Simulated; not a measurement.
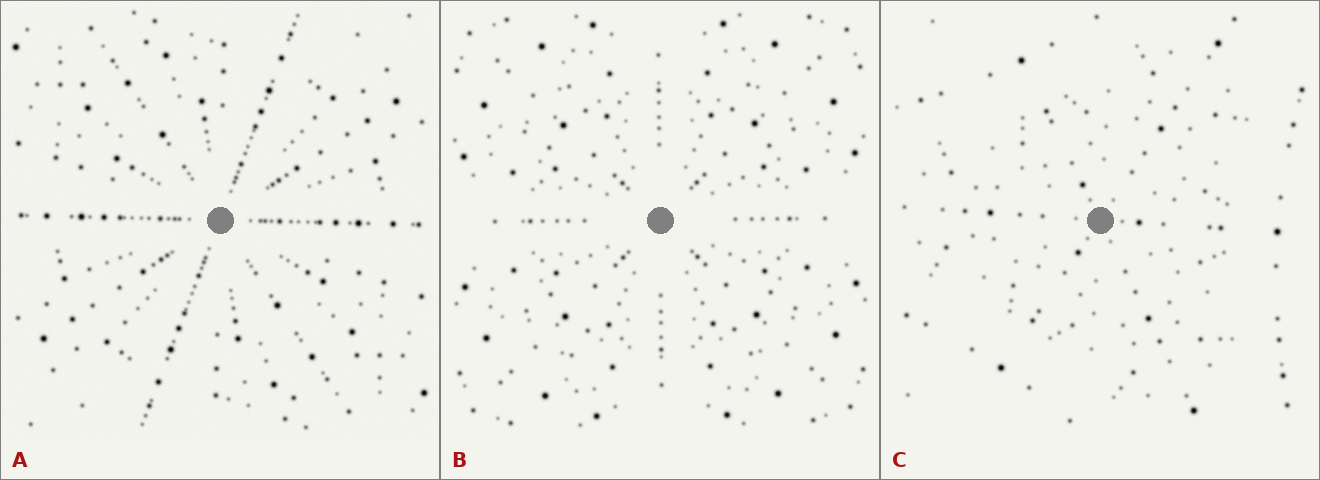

Simulated back-reflection Laue patterns (white X-rays, 0.45 to 2.2 Å, flat plate covering ±45° about the beam, kinematic intensities, seen from the source). Crystal: Si, space group I-43m (No. 217), a = 10.105 Å. Structure: the geometry relaxed with the program, DFT PBE, scalar-relativistic, plane waves, PAW.

Q: The directions [001], [110], [111] point towards the source, in some order. Which is which?

A: A: [110], symmetry 2mm (a twofold axis with two mirror lines). B: [001], symmetry 4mm (a fourfold axis with mirror lines). C: [111], symmetry 3m (a threefold axis with three mirror lines). The Laue class is m-3m.

Time and hardware: the PBE cell relaxation behind this (23 atoms in its input) took 1.9 min of wall time on one thread (processor not recorded). The program was a development build.
